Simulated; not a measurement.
Band-structure calculation of Zn

System: Zn (P6₃/mmc, 2 atoms in the cell).
Method: DFT, PBEsol, PAW with the program's default frozen-core files, scalar-relativistic, no spin polarisation.

The structure derives from an entry of the Crystallography Open Database. It belongs to a series of runs on one base structure; here: PAW files in place of LAPW.

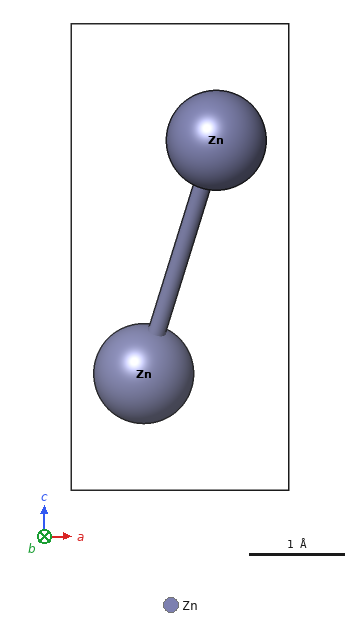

**Figure 1.** The structure (ball-and-stick view of the cell of the calculation, along the b axis).

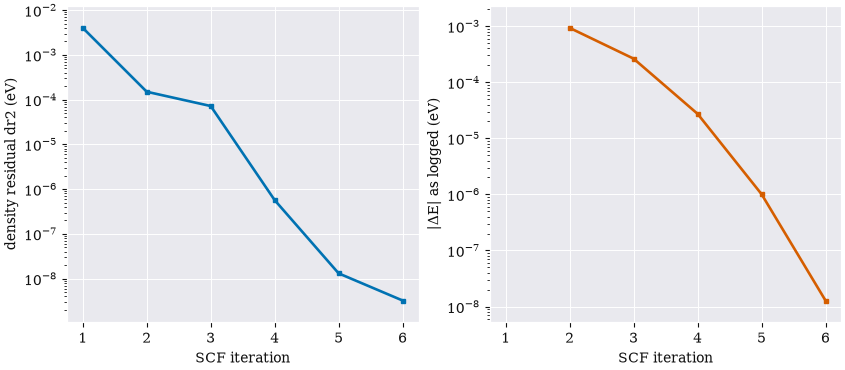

**Figure 2.** Convergence of the self-consistent field: density residual dr2 and size of the energy change against the SCF iteration. The residual falls at every step.

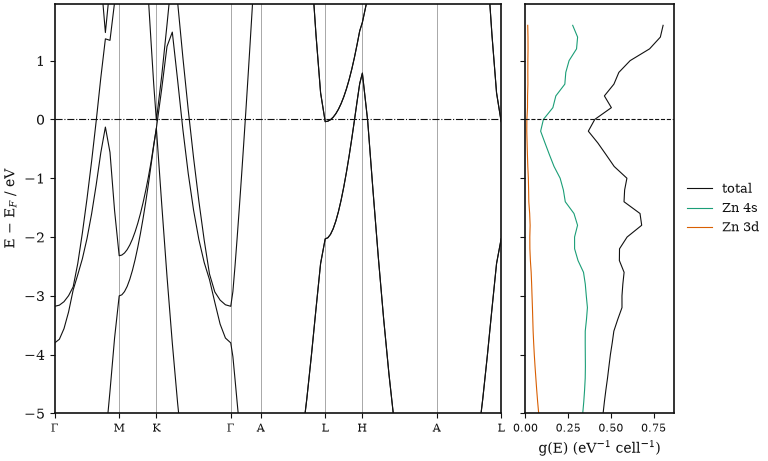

**Figure 3.** Band structure along Γ–M–K–Γ–A–L–H–A–L and density of states (projected on Löwdin-orthogonalised atomic shells), with energies from the Fermi level. Bands cross the Fermi level: a metal at this level of theory.

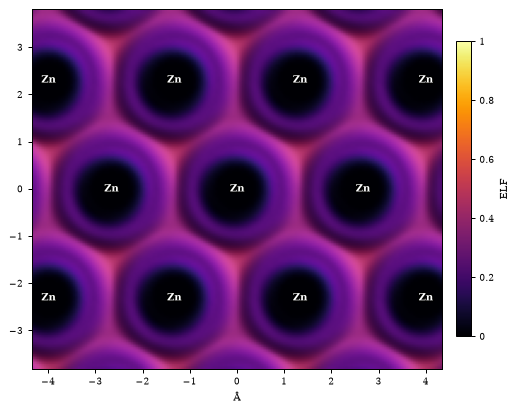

**Figure 4.** ELF on the (001) plane of the conventional cell. Zn–Zn (2.66 Å): the ELF is about 0.35 at the midpoint, as expected for metallic bonding. In a PAW calculation such maps are meaningful between the atoms, not at the nuclei.

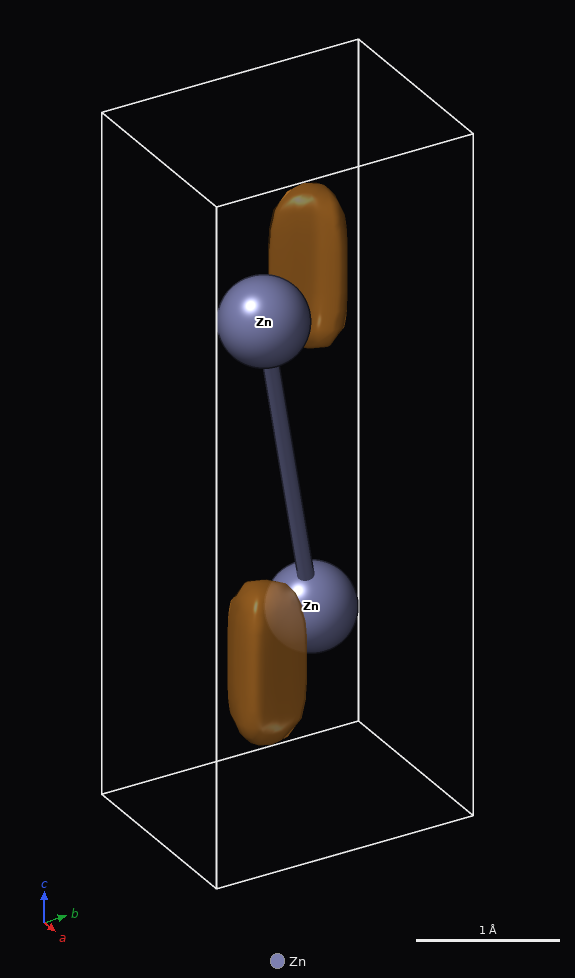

**Figure 5.** Isosurface of the ELF at 0.4 (orange), seen slightly off an axis. Core shells and regions of very low density are left out. Sticks mark near contacts. The outline is the cell set on symmetry axes. Zn–Zn (2.91 Å): the ELF is about 0.25 at the midpoint; no shared electron pair.

The input that produced these results follows, with the program's output.

### Input
```yaml
crystal:
  lattice:
    - [2.6647980532, 0.0, 0.0]
    - [-1.3323990266, 2.30778281, 0.0]
    - [0.0, 0.0, 4.9467]
  atoms:
    - { symbol: Zn, position: [0.3333333333, 0.6666666667, 0.25] }
    - { symbol: Zn, position: [0.6666666667, 0.3333333333, 0.75] }
kpoints:
  mp_grid: { grid: [18, 18, 8] }
  band_path:
    path:
      - [0.0, 0.0, 0.0]
      - [0.5, 0.0, 0.0]
      - [0.3333333333, 0.3333333333, 0.0]
      - [0.0, 0.0, 0.0]
      - [0.0, 0.0, 0.5]
      - [0.5, 0.0, 0.5]
      - [0.3333333333, 0.3333333333, 0.5]
      - [0.0, 0.0, 0.5]
      - [0.5, 0.0, 0.5]
    npoints: 14
scf:
  occupations: { method: fermi_dirac, width: 0.03 }
hamiltonian:
  xc: pbesol
  pseudopotentials: { kind: paw }
output:
  forces: true
  stress: true
  eigenvalues: true
  efg: { contact_densities: true }
  populations: true
  bader: true
  dos: { projected: true, de: 0.2, e_range: [-14, 8] }
  write_density: true
  write_potential: true
  elf: true
  volumetric_format: npy
```

Launched with:
```bash
dft run input.yaml --threads 1 --pin off --max-ram 3072MiB --backend cpu --events-out ev --progress --plain --runs-dir out
```

### Output
```
Engine: dft, aarch64-unknown-linux-gnu
Pseudopotentials: kind: paw
Pseudopotential: Zn, paw, valence charge 12, recommended cutoff 420 eV (normal), Zn.paw
Functional definition: PBEsol
  exchange = pbesol_x
  correlation = pbesol_c
Crystal: 2 atoms, lattice volume = 30.421 Å³
Basis set: ecut = 420 eV, 611 PW (Γ), exchange–correlation on 36×36×72 points (8 copies of the dense FFT grid, shifted against one another)
Bands: 16, of which v1, the nominal top of the filled ones, is band 12 counted from 1 (11 counted from 0)
Symmetry: 24 space group operations
Space group: P63/mmc (ITA 194), of the structure as read, at distance tolerance 3.1e-5 Å
k-points: 185 of 2592
Non-local potential: Zn, projectors of the file, l = 0: 2, l = 1: 2, l = 2: 3, l = 3: 1
PAW form: soft (Blöchl's): semilocal exchange-correlation on the pseudo side does not see the compensation charge
PAW frozen core: Zn, regenerated for the run's functional, and the local potential with it (the file was generated under x = pbe(κ = 0.804, μ = 0.2195149727645171), c = pbe(β = 0.06672455060314922))
PAW one-centre angular grid: Zn, 590 points (default); XC on 64 Gauss nodes
Initial density: superposition of atomic densities (neutral atoms: chi_scale 0, normalization atom), corrected by the library's trained network
Initial wavefunctions: pseudopotential atomic-orbital guess
Functional: x = pbesol(κ = 0.804, μ = 0.12345679012345678), c = pbesol(β = 0.046)
SCF iter   1: F=—  HF=-6561.776024 eV  |F-HF|=—  |Δ(HF+E_count)|=         —  Δρ=4.82e-3  dr2=4.01e-3  ethr=1.77e-3  ⟨swp⟩=5.3  Hψ=14757  notcnv=0
preconditioner: auto → none  [metal: Δε(μ)=0.030 eV  Ē_g=12.985 eV  σ=0.030 eV  W_gap=0.25  n_scr=4 (ndim 8)  ℏωp=33.0 eV  f_vac=0.000  D(μ)=0.48/eV (n_scr^D=2)  sad-step TF]
SCF iter   2: F=—  HF=-6561.775094 eV  |F-HF|=—  |Δ(HF+E_count)|=   9.30e-4  Δρ=7.81e-4  dr2=1.50e-4  ethr=1.67e-5  ⟨swp⟩=2.0  Hψ=7329  notcnv=0  defer=3
SCF iter   3: F=—  HF=-6561.774831 eV  |F-HF|=—  |Δ(HF+E_count)|=   2.63e-4  Δρ=5.43e-4  dr2=7.19e-5  ethr=6.24e-7  ⟨swp⟩=2.0  Hψ=5152  notcnv=0  defer=3
SCF iter   4: F=—  HF=-6561.774803 eV  |F-HF|=—  |Δ(HF+E_count)|=   2.73e-5  Δρ=7.33e-5  dr2=5.67e-7  ethr=3.00e-7  ⟨swp⟩=2.4  Hψ=5175  notcnv=0  defer=3
iter 5 did not close the SCF: its close was put off for the readings that it lacked (scf_convergence_deferred on its scf_iter line)
SCF iter   5: F=-6561.774804 eV  HF=-6561.774804 eV  |F-HF|=3.57e-9  |Δ(HF+E_count)|=   1.01e-6  Δρ=1.04e-5  dr2=1.31e-8  ethr=2.36e-9  ⟨swp⟩=2.0  Hψ=5208  notcnv=0  defer=3
SCF iter   6: F=-6561.774804 eV  HF=-6561.774804 eV  |F-HF|=2.28e-9  |Δ(HF+E_count)|=   1.28e-8  Δρ=4.59e-6  dr2=3.24e-9  ethr=5.48e-11  ⟨swp⟩=5.7  Hψ=18332  notcnv=0
SCF 1 converged in 6 iterations: F = -6561.774804 eV  dr2 = 3.24e-9
  greatest PAW one-centre occupation: 0.981 electrons in one spin orbital (limit 2), on the Zn atom at site 1 (counted from 0), in its partial waves of l = 2
NSCF: frozen V_eff on 113 k-points
SCF converged after 6 iterations
Free energy (F): -6561.774804 eV
Harris-Foulkes:  -6561.774804 eV  (|F-HF|=2.28e-9)
Internal energy: -6561.773315 eV  (E = F + TS)
E sigma→0 (E₀):  -6561.774060 eV
Entropy (-TS):   -0.001490 eV (-0.745 meV/atom)
Fermi energy:    11.017460 eV
--- Per-component energies (eV) ---
  E_band       = 93.677820
  E_kinetic    = 262.138866
  E_local      = -3076.834499  (includes V_loc(G=0)·N_el)
  E_nonlocal   = 1223.644098
  E_hartree    = 1286.580509
  E_xc         = -272.411872
  E_vxc        = -106.300350  (∫ρ·V_xc dr)
  E_paw        = -3575.723141  (= ΣΔE_a)
  E_vpaw       = -782.134634  (= ΣTr[D̂ρ^β])
  E_aug_tail   = -0.000729  (compensation charges beyond the density's cutoff)
  E_ewald      = -2410.761257
  E_core_change = 1.594710  (= ΣΔE_core)
  E_smearing   = -0.001490  (= −TS)
  E_closure    = -0.000000  (closes the sum)
  Σ components = -6561.774804   (vs F -6561.774804, Δ=0.00e0)
--- Forces (eV/Å), atoms counted from 1 ---
  atom   1  Zn     0.00000000     0.00000000     0.00000000
  atom   2  Zn     0.00000000    -0.00000000     0.00000000
  max |Σ_I F_I| component: 0.00e0 eV/Å
--- Stress (GPa, compression-positive) ---
       -6.099325       0.000000       0.000000
        0.000000      -6.099325       0.000000
        0.000000       0.000000      -3.959004
  P = ⅓ Tr σ = -5.3859 GPa (-53.859 kbar)
--- PAW observables at the nuclei: V_zz in 10²¹ V/m², potentials from the cell's mean, atoms counted from 1 ---
  atom   1  Zn V_zz =    +3.462874   η = 0.0000   by run symmetry: allowed
            electrostatic potential = -3946.159900 V   contact ρ = 166280.717381 e/Å³
  atom   2  Zn V_zz =    +3.462874   η = 0.0000   by run symmetry: allowed
            electrostatic potential = -3946.159900 V   contact ρ = 166280.717381 e/Å³
--- Band table (eV; the first three rows and the last of 185) ---
  k-point 0: bands = ["0.4531", "2.2954", "3.0069", "3.2358", "3.2358", "3.2862", "3.2862", "3.6191", "3.6191", "3.8289", "3.8289", "7.2175", "7.8396", "24.3846", "27.9457", "28.1814"]
  k-point 1: bands = ["0.5476", "2.2847", "3.0087", "3.2345", "3.2345", "3.2819", "3.2819", "3.6303", "3.6303", "3.8234", "3.8234", "6.0043", "9.2600", "22.8094", "28.2752", "28.2752"]
  k-point 2: bands = ["0.8239", "2.2365", "3.0221", "3.2329", "3.2329", "3.2705", "3.2705", "3.6602", "3.6602", "3.8066", "3.8066", "4.7632", "11.1370", "20.3152", "28.5500", "28.5500"]
  k-point 184: bands = ["2.9736", "2.9736", "3.0860", "3.0860", "3.2627", "3.2627", "3.4441", "3.4441", "3.8204", "3.8204", "11.8047", "11.8047", "12.6670", "12.6670", "12.9871", "12.9871"]
--- Löwdin populations: 2 sites ---
  site symbol       q [e]
     0     Zn     11.4482
     1     Zn     11.4482
  spilling = 0.045980 (of n_electrons = 24.000000)
--- Bader charges: 2 sites ---
  site symbol  charge [e]  shift [e]
     0     Zn      0.0000     0.0000
     1     Zn      0.0000     0.0000
  estimated error of the sums over rays = 5.2e-5 e
```

### File dos.tsv
```
# E-E_F[eV]	g_bin_mean(E)[states/eV]	N(E)
# format = dft-dos/2
# fermi_ev = 11.017460
# fermi_mp_grid = 18 18 8
# fermi_mp_shift = 0 0 0
# tetrahedron_fermi_ev = 10.852350
# g_bin_mean(E): the states in a bin one row spacing wide, centred on E, divided by that spacing. States that the method places at a single energy (under output.dos.method: tetrahedron, those of a tetrahedron whose four corners have one energy) are counted whole in the row whose bin holds that energy (on the edge of two bins, in the lower row). The sum of g_bin_mean over a run of rows, times the row spacing, is the number of states from half a spacing under the first of them to half a spacing over the last (a plain sum, not the trapezoid rule).
-14.000000	0.000000e0	0.000000e0
-13.800000	0.000000e0	0.000000e0
-13.600000	0.000000e0	0.000000e0
-13.400000	0.000000e0	0.000000e0
-13.200000	0.000000e0	0.000000e0
-13.000000	0.000000e0	0.000000e0
-12.800000	0.000000e0	0.000000e0
-12.600000	0.000000e0	0.000000e0
-12.400000	0.000000e0	0.000000e0
-12.200000	0.000000e0	0.000000e0
-12.000000	0.000000e0	0.000000e0
-11.800000	0.000000e0	0.000000e0
-11.600000	0.000000e0	0.000000e0
-11.400000	0.000000e0	0.000000e0
-11.200000	0.000000e0	0.000000e0
-11.000000	0.000000e0	0.000000e0
-10.800000	0.000000e0	0.000000e0
-10.600000	2.597331e-3	0.000000e0
-10.400000	6.877258e-2	6.130907e-3
-10.200000	1.180012e-1	2.518114e-2
-10.000000	1.532264e-1	5.224920e-2
-9.800000	1.870101e-1	8.637235e-2
-9.600000	2.223149e-1	1.272009e-1
-9.400000	2.634411e-1	1.756487e-1
-9.200000	3.170124e-1	2.330466e-1
-9.000000	4.024528e-1	3.041691e-1
-8.800000	6.226953e-1	3.988803e-1
-8.600000	1.357410e0	5.775597e-1
-8.400000	8.215131e0	1.539992e0
-8.200000	1.099878e1	3.266203e0
-8.000000	1.338216e1	5.905476e0
-7.800000	1.265582e1	8.456647e0
-7.600000	1.572990e1	1.116067e1
-7.400000	1.718750e1	1.462220e1
-7.200000	1.650322e1	1.823945e1
-7.000000	4.357895e0	2.048250e1
-6.800000	5.187816e-1	2.060359e1
-6.600000	4.680086e-1	2.070009e1
-6.400000	4.561345e-1	2.079217e1
-6.200000	4.443660e-1	2.088248e1
-6.000000	4.351245e-1	2.097011e1
-5.800000	4.357498e-1	2.105706e1
-5.600000	4.395273e-1	2.114452e1
-5.400000	4.456016e-1	2.123307e1
-5.200000	4.489249e-1	2.132252e1
-5.000000	4.544473e-1	2.141278e1
-4.800000	4.621320e-1	2.150441e1
-4.600000	4.708179e-1	2.159768e1
-4.400000	4.803293e-1	2.169278e1
-4.200000	4.886617e-1	2.178974e1
-4.000000	4.972014e-1	2.188827e1
-3.800000	5.079021e-1	2.198872e1
-3.600000	5.174667e-1	2.209132e1
-3.400000	5.402874e-1	2.219594e1
-3.200000	5.651191e-1	2.230774e1
-3.000000	5.650282e-1	2.242109e1
-2.800000	5.701179e-1	2.253360e1
-2.600000	5.774411e-1	2.265058e1
-2.400000	5.498146e-1	2.276236e1
-2.200000	5.506440e-1	2.287127e1
-2.000000	5.950163e-1	2.298545e1
-1.800000	6.804868e-1	2.310977e1
-1.600000	6.706734e-1	2.325158e1
-1.400000	5.770372e-1	2.337478e1
-1.200000	5.805640e-1	2.348858e1
-1.000000	5.939088e-1	2.360599e1
-0.800000	5.193713e-1	2.372072e1
-0.600000	4.719420e-1	2.381910e1
-0.400000	4.236062e-1	2.390839e1
-0.200000	3.679299e-1	2.398749e1
0.000000	4.057140e-1	2.406428e1
0.200000	5.029491e-1	2.415155e1
0.400000	4.619918e-1	2.425173e1
0.600000	5.178464e-1	2.434814e1
0.800000	5.468025e-1	2.445442e1
1.000000	6.129674e-1	2.456945e1
1.200000	7.266741e-1	2.470229e1
1.400000	7.897617e-1	2.485679e1
1.600000	8.058553e-1	2.501566e1
1.800000	7.935097e-1	2.517891e1
2.000000	7.343722e-1	2.532966e1
2.200000	7.734582e-1	2.547746e1
2.400000	7.601470e-1	2.563578e1
2.600000	7.424328e-1	2.578260e1
2.800000	7.988076e-1	2.593649e1
3.000000	8.393318e-1	2.610176e1
3.200000	8.064585e-1	2.626735e1
3.400000	7.936332e-1	2.642601e1
3.600000	7.787020e-1	2.658647e1
3.800000	6.979261e-1	2.673197e1
4.000000	6.797279e-1	2.686950e1
4.200000	6.645705e-1	2.700302e1
4.400000	6.800444e-1	2.713762e1
4.600000	6.879823e-1	2.727480e1
4.800000	6.726371e-1	2.741155e1
5.000000	6.405716e-1	2.754162e1
5.200000	6.685250e-1	2.767204e1
5.400000	6.973530e-1	2.780901e1
5.600000	7.449344e-1	2.795176e1
5.800000	8.391845e-1	2.810941e1
6.000000	8.614216e-1	2.828253e1
6.200000	8.231590e-1	2.845198e1
6.400000	8.026041e-1	2.861339e1
6.600000	7.710749e-1	2.877140e1
6.800000	7.359143e-1	2.892229e1
7.000000	7.050012e-1	2.906593e1
7.200000	7.006579e-1	2.920568e1
7.400000	7.195039e-1	2.934767e1
7.600000	7.063233e-1	2.949131e1
7.800000	6.775102e-1	2.962965e1
8.000000	6.437585e-1	2.976203e1
```

### File populations.tsv
```
# site	symbol	l	j	q
# orbitals = lowdin
# n_electrons = 24.000000
# spilling = 0.045980
0	Zn	0_4S	-	1.475066
0	Zn	2_3D	-	9.973171
1	Zn	0_4S	-	1.475066
1	Zn	2_3D	-	9.973171
```

### Summary

- outcome: converged
- space group (tolerance 0.01 Å): P6₃/mmc (194)
- electrons treated: 24
- free energy: −6561.7748 eV
- Fermi energy: 11.017 eV
- pressure: −5.39 GPa
- field gradient V_zz (10²¹ V/m²): Zn 3.46, Zn 3.46
- electronic character: metal
- largest force (length of the vector): under 0.001 eV/Å
- hardware: 1 thread of Arm Neoverse V2, 24 GiB of memory available, shared host
- wall time: 15 s
- peak memory: 0.38 GiB

### Remarks

The cell is under a tension of 5.4 GPa at this level, so it is not at its volume of zero pressure.
